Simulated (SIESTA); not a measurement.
# A series of single points on Ir

System: Ir (2 atoms in the cell).
Method: Kohn-Sham DFT of a periodic cell, PBEsol, PseudoDojo 0.4 standard, converted to PSML, no spin polarisation (SIESTA 5.4.2).

The 7 runs differ only in the geometry, by an even scaling of the cell at fixed fractional positions. The structure derives from a Materials Project entry.

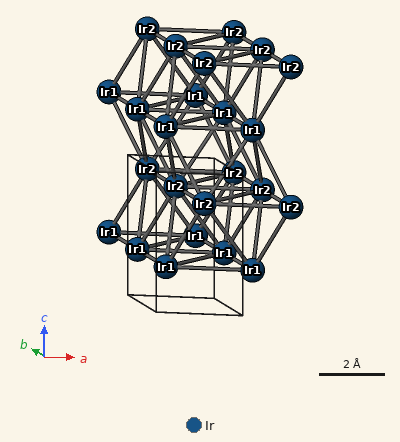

Figure 1. The structure of run 4 (ball-and-stick view of the cell of the calculation, repeated 2 × 3 × 2, seen slightly off an axis; atoms are numbered from 1 in the order of the input). An atom can appear more than once, as a periodic image.

## Input of run 4
```
SystemName                      Ir
SystemLabel                     Ir
NumberOfSpecies                 1
NumberOfAtoms                   2
%block ChemicalSpeciesLabel
  1  77 Ir
%endblock ChemicalSpeciesLabel

LatticeConstant                 1.0 Ang
%block LatticeVectors
     2.7513778946     0.0000000000     0.0000000000
    -1.3756889473     2.3827631521     0.0000000000
     0.0000000000     0.0000000000     4.4622900000
%endblock LatticeVectors
AtomicCoordinatesFormat         Fractional
%block AtomicCoordinatesAndAtomicSpecies
     0.3333333333     0.6666666667     0.2500000000  1  Ir
     0.6666666667     0.3333333333     0.7500000000  1  Ir
%endblock AtomicCoordinatesAndAtomicSpecies

%block kgrid.MonkhorstPack
   11   0   0  0.0
    0  11   0  0.0
    0   0   6  0.0
%endblock kgrid.MonkhorstPack
XC.Functional                   GGA
XC.Authors                      PBEsol
PAO.BasisSize                   DZP
PAO.EnergyShift                 0.003 Ry
Mesh.Cutoff                     800 Ry
OccupationFunction              FD
ElectronicTemperature           0.05 eV
MaxSCFIterations                120
SCF.MustConverge                false
SCF.Mixer.Method                Pulay
SCF.Mixer.Weight                0.25
SCF.Mixer.History               8
SCF.DM.Tolerance                5.0e-05
SCF.H.Tolerance                 1.0e-03 eV
WriteForces                     true
Charge.Mulliken                 end
%block PAO.Basis
  Ir 5
  n=5 0 2
    2.799 0.000
  n=6 0 2
    6.762 0.000
  n=5 1 2
    3.326 0.000
  n=6 1 1
    6.762
  n=5 2 2
    5.613 0.000
%endblock PAO.Basis
```

Command:
```bash
siesta Ir.fdf > Ir.out 2>&1
```

Run 3 differs from it as follows:
```diff
-     2.7513778946     0.0000000000     0.0000000000
-    -1.3756889473     2.3827631521     0.0000000000
-     0.0000000000     0.0000000000     4.4622900000
+     2.7329117147     0.0000000000     0.0000000000
+    -1.3664558574     2.3667709712     0.0000000000
+     0.0000000000     0.0000000000     4.4323408426
```

## Results, with one run withheld

| run | volume per atom (Å³) | free energy per atom, from the lowest run given (meV) | pressure (GPa) |
| --- | --- | --- | --- |
| 1 | 13.749 | 19.87 | 15.57 |
| 2 | 14.042 | 0.00 | 6.42 |
| 3 | 14.335 | ? | ? |
| 4 | 14.627 | 4.76 | −8.66 |
| 5 | 14.920 | 26.55 | −14.88 |
| 6 | 15.212 | 58.77 | −20.24 |
| 7 | 15.505 | 100.14 | −25.01 |

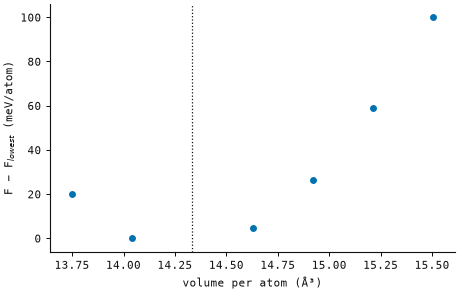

Figure 2. Free energy per atom of the runs given; the dotted line marks run 3.

Estimate the energy of run 3 from the others.

A cubic polynomial in V^(−2/3) (the Birch–Murnaghan form), fitted to the 6 runs given, misses them by at most 0.18 meV per atom. With x = V^(−2/3) − 0.16699 Å⁻², it reads F = 6.4605 − 7586.4 x + 1.2663e+06 x² + 4.9543e+06 x³ (meV per atom). At run 3 it gives −4.48 meV per atom, and the run itself gives −4.44. The slope of the fit gives a pressure −dF/dV of −1.56 GPa there, and the run prints −1.36 GPa. The two needn't agree exactly: the fit is approximate, and the printed stress carries an error of its own. The fit has its minimum at 14.275 Å³ per atom, where V d²F/dV² gives 377 GPa. Cell shape and fractional positions are held, so this is the stiffness under even scaling; the relaxed bulk modulus wasn't computed.

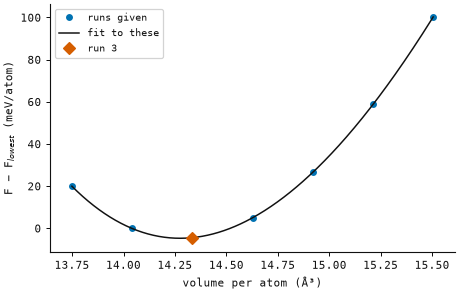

Figure 3. The fit and the withheld run.

## Some lines of the output (run 3)
```
[...]
outcell: Cell volume (Ang**3)        :     28.6692
stepf: Fermi-Dirac step function
siesta: Etot    =     -6256.096157
siesta: FreeEng =     -6256.117034
        iscf     Eharris(eV)        E_KS(eV)     FreeEng(eV)     dDmax    Ef(eV) dHmax(eV)
siesta: E_KS(eV) =            -6257.8494
siesta: E_KS - E_eggbox =     -6257.8494
siesta: Etot    =     -6257.849424
siesta: FreeEng =     -6257.874318
siesta:         Fermi =      -2.694576
siesta: Cell volume =         28.669161 Ang**3
    Orbital volume contribution        =           1.558233 eV
```

Notes on the run: xc_check: WARNING: Pseudopotential generated with GGA PBE functional. Points of doubt noted for this run: mulliken charges of long orbitals; valence orbitals made in semicore potential. Spin–orbit coupling is left out, which matters for Ir. With a small basis of atomic orbitals these values can differ much from converged plane-wave results.

Time and hardware: 7 timed runs behind this (PBEsol single point; inputs of 2 atoms) needed 55 to 70 s of wall time each (median 61 s), on one thread of Intel Xeon Platinum 8259CL (Skylake/Cascade Lake). Launch command of the longest: `siesta < Ir.fdf > Ir.out 2>&1`. The hosts were shared, so the times are rough.
